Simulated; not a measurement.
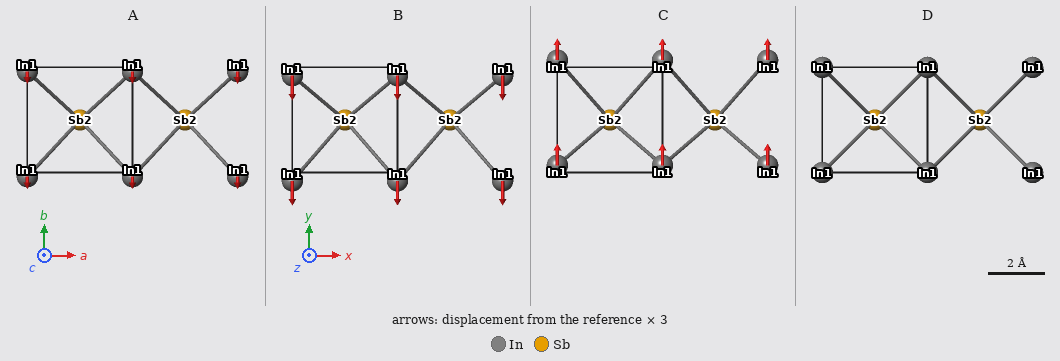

Energy scan for a crystal of InSb (Pm-3m), in which the whole In sublattice is shifted rigidly, along Cartesian [0 1 0], all else fixed. A ball-and-stick model of the cell of the calculation, repeated 2 × 1 × 1 with one cell outlined, seen along the c axis. Red arrows: displacements from the reference.

These are results of DFT PBEsol, scalar-relativistic, plane waves, PAW, not measurements. Settings: plane-wave cutoff 420 eV; k-point mesh 12 × 12 × 12; occupations gaussian; smearing width 0.15 eV; no spin polarisation. Energies (free energies at the smearing named) are counted from the cell as listed in its source, which wasn't relaxed.

Question: Rank the frames from lowest to highest energy.

Answer: Lowest first: D (the displacement 0.00 Å, 0.0 meV/cell), A (the displacement −0.15 Å, 11.4 meV/cell), C (the displacement 0.2625 Å, 35.9 meV/cell), B (the displacement −0.30 Å, 47.2 meV/cell). Over the whole scan: of the computed points the lowest is at the displacement 0.00 Å, 0.0 meV/cell. At the ends of the scan the energy is 47.2 meV/cell (−0.30 Å) and 47.2 meV/cell (0.30 Å). A fit over the points gives a curvature at zero of about 1 eV/Å² per cell. The well is symmetric. At the highest point the shortest interatomic distance is 3.13 Å, against 3.30 Å in the reference. The distortion takes the space group from Pm-3m to P4mm.

Run times: 7 of the runs behind this (PBEsol single point; inputs of 2 atoms) took 2.5 to 7.6 s of wall time each (median 7.4 s), on one thread (processor not recorded). The program was a development build.
